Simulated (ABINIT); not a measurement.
# InTe: geometry relaxation (part 3 of 3)

InTe (Fm-3m, 2 atoms in the cell); Kohn-Sham DFT of a periodic cell, PBE, JTH PAW PBE v2.0, no spin polarisation (ABINIT 10.8.3); cutoff 598.65 eV, 8×8×8 k-mesh, fermi-dirac of 0.05 eV. The structure derives from an entry of the Crystallography Open Database.

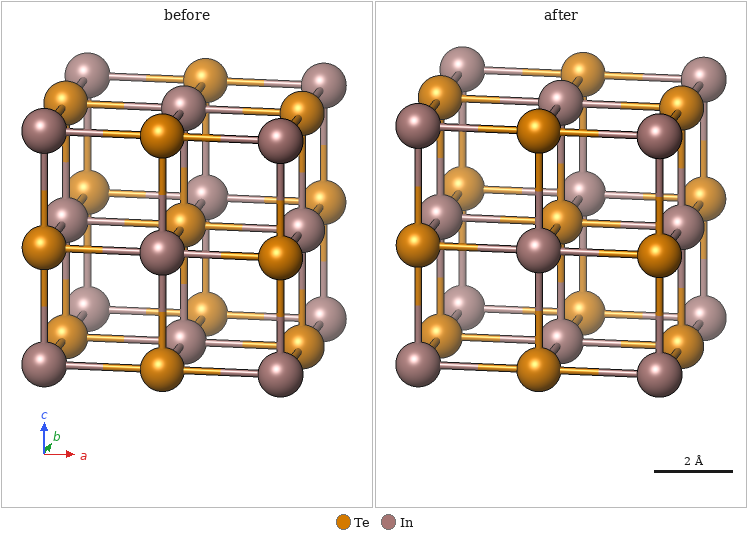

**Figure 1.** Before (left) and after (right) the relaxation, at one scale (ball-and-stick view of the cell 4 times as large as that of the calculation, set on its symmetry axes, seen slightly off an axis). No atom moves by more than 0.005 Å relative to the cell. The drawn cell changes as follows: a = b = c 6.160 → 6.291 Å (+2.1 %); the volume changes by +6.5 %. Among the contacts that change: Te1–In2 3.080 → 3.145 Å. The space group stays Fm-3m (No. 225). Over 4 geometry steps the energy falls by 33.5 meV per cell of the calculation. All forces vanish by symmetry, so only the cell relaxes. (Atoms are counted from 1 in the order of the input.)

The run was set up as follows.

### The input
```
# Pseudopotentials
pp_dirpath "./"
pseudos "Te.GGA_PBE-JTH.xml, In.GGA_PBE-JTH.xml"

# Structure
acell 8.231227049 8.231227049 8.231227049
rprim
     0.0000000000     0.7071067812     0.7071067812
     0.7071067812     0.0000000000     0.7071067812
     0.7071067812     0.7071067812     0.0000000000
ntypat 2
znucl 52 49
natom 2
typat 1 2
xred
     0.5000000000     0.5000000000     0.5000000000
     0.0000000000     0.0000000000     0.0000000000
chkprim 0
chksymtnons 0
tolsym 1.0e-6

# Plane-wave basis
ecut 22.0
pawecutdg 44.0
pawxcdev 0

# k points
kptopt 1
ngkpt 8 8 8
nshiftk 1
shiftk 0.0 0.0 0.0

# Exchange and correlation
ixc 11

# Bands and occupations
nband 14
occopt 3
tsmear 0.05 eV

# SCF cycle
nstep 100
tolvrs 1.0e-9

# Output
iomode 3
prtwf 0
prtden 0
prteig 0
prtebands 0
enunit 2

# Relaxation
ionmov 2
ntime 60
tolmxf 5.0e-5
optcell 2
dilatmx 1.08
ecutsm 0.5
```

Launched with:
```bash
abinit run.abi > log 2>&1
```

### Key numbers

| quantity | value |
| --- | --- |
| outcome | converged |
| space group (tolerance 0.01 Å) | Fm-3m (225) |
| electrons treated | 19 |
| free energy | −1806.3412 eV |
| Fermi energy | −1.460 eV |
| gap on the k-point mesh | none (metallic) |
| pressure | 0.00 GPa |
| final volume | 62.24 Å³ |
| largest force (length of the vector) at the end | under 0.001 eV/Å |
| final cell | a = 4.448 Å, b = 4.448 Å, c = 4.448 Å, α = 60.00°, β = 60.00°, γ = 60.00° |
| hardware | 1 thread of Arm Neoverse V2, 24 GiB of memory available, shared host |
| wall time | 2 min |
| peak memory | 0.16 GiB |
